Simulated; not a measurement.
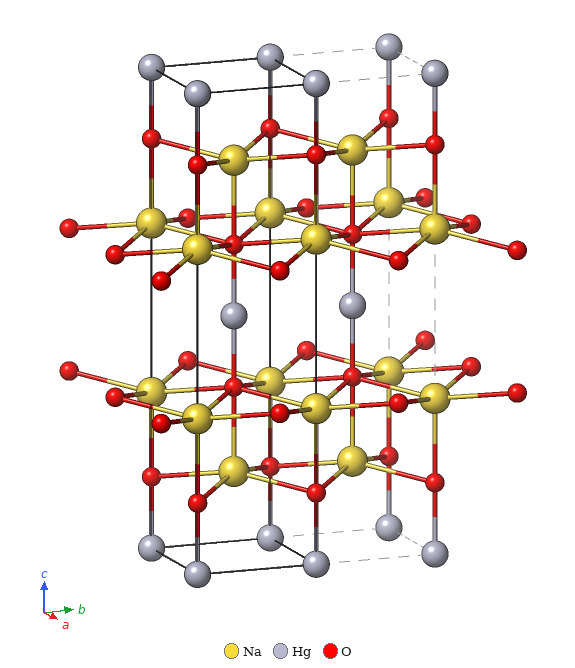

The crystal in a ball-and-stick representation, seen slightly off an axis. A block of 1×2×1 cells is shown, with one conventional unit cell in solid outline. Some neighbours outside the box are added.

Describe the arrangement of the atoms.

- The structure is one of Na₂HgO₂.
- The space group is I4/mmm (No. 139); the lattice is body-centred tetragonal.
- The cell has 10 atoms, namely 4 Na, 2 Hg, 4 O.
- Na is coordinated by five O in a distorted square pyramidal arrangement. Each Hg atom is coordinated by two O in a linear arrangement. O is linked to five Na and one Hg in a distorted octahedral arrangement.
- With all bonds counted the structure is a three-dimensional framework. Leaving out the bonds to Na, what remains is separate HgO2 groups.

The cell started as a structure as deposited in the Crystallography Open Database. Earlier steps of the study may have refined or changed the cell and positions. The program was used for an electronic-structure calculation on it.

Run time: the run behind this (5 atoms in its input, 3 SCF iterations) needed 77 s on one thread of AMD EPYC 9R45 (Zen 5). The command was `dft run input.yaml --threads 1 --pin off --max-ram 2560MiB --backend cpu --events-out ev --progress --plain --runs-dir out`. The host was shared, so the time is rough. The program was a development build.
